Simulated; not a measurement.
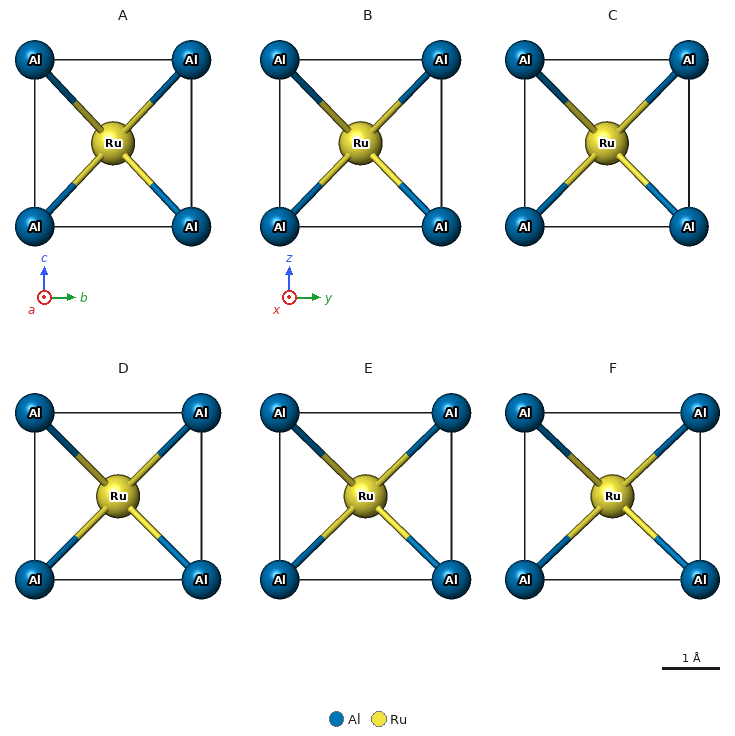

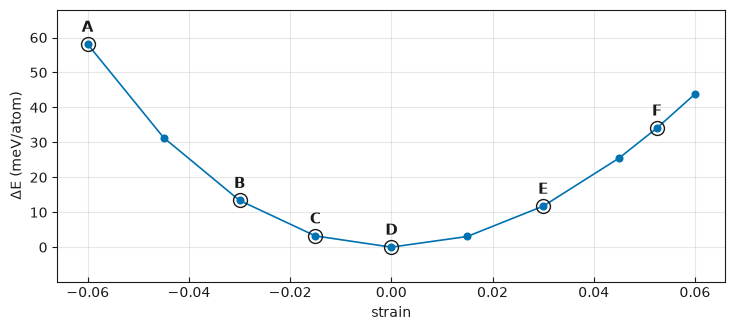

Energy scan for solid AlRu (Pm-3m), in which the cell is strained along y alone, with the atoms kept at their fractional coordinates. x, y and z are the Cartesian axes of the input. The lettered frames are marked on the plot. The picture is a ball-and-stick view of the cell of the calculation, seen along the a axis.

Theory: DFT PBEsol, scalar-relativistic, plane waves, PAW. Settings: plane-wave cutoff 420 eV; k-point mesh 20 × 20 × 20; occupations gaussian; smearing width 0.15 eV; no spin polarisation. Energies (free energies at the smearing named) are counted from the relaxed crystal.

**What does the scan show?**

The lowest computed point lies at the strain 0.00 (0.0 meV/atom). At the ends of the scan the energy is 58.1 meV/atom (−0.06) and 43.8 meV/atom (0.06). The curvature at zero strain, (1/V) d²E/dε², is about 340 GPa; it is C₂₂ with clamped ions. The distortion takes the space group from Pm-3m to P4/mmm. At the strain −0.06 the cell of the drawing goes b 2.976 → 2.798 Å.

The computed points:

```tsv
strain	ΔE (meV/atom)
−0.0600	58.1
−0.0450	31.4
−0.0300	13.4
−0.0150	3.2
0.0000	0.0
0.0150	3.0
0.0300	11.7
0.0450	25.5
0.0525	34.1
0.0600	43.8
```

Time and hardware: 10 of the runs behind this (PBEsol single point; inputs of 2 atoms) took 2 to 7 s of wall time each (median 5.3 s), on one thread of AMD EPYC 9R45 (Zen 5). Launch command: `dft run input.yaml --threads 1 --pin off --max-ram 2560MiB --backend cpu --events-out ev --progress --plain --runs-dir out`. The hosts were shared, so the times are rough. The program was a development build.
